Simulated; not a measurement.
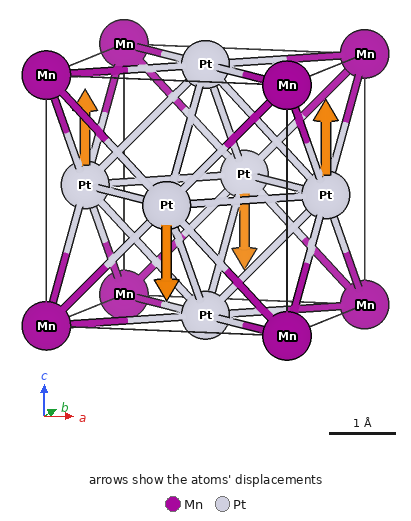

Phonons of a crystal of MnPt3, space group Pm-3m (No. 221), at the zone centre. The optical levels lie at 124 (×3), 171 (×3), 209 (×3) cm⁻¹. One mode is drawn. The orange arrows are the displacements of the atoms (eigenvector over the root of the mass), of arbitrary overall length and sign. Style: ball-and-stick. Shown: the cell of the calculation, slightly off an axis.

Method: DFT PBEsol, scalar-relativistic, plane waves, PAW. (plane-wave cutoff 420 eV; k-point mesh 12 × 12 × 12; occupations gaussian; smearing width 0.2 eV; collinear spin)

The frequencies depend somewhat on the k-mesh and the smearing.

Q: To which level does it belong?

A: The level at 124 cm⁻¹. This is the T₂u mode (triply degenerate; one member of the set is drawn), the lowest optical level, silent by symmetry (neither infrared- nor Raman-active). The Mn atoms stay at rest; atoms of one kind move against one another, with no net shift of their sublattice.

Run time: the PBEsol phonon run behind this took 3.2 min on 2 threads of Intel Xeon 6975P-C (Granite Rapids), with a peak memory of 3.6 GiB. The host was shared, so the time is rough. The program was a development build.
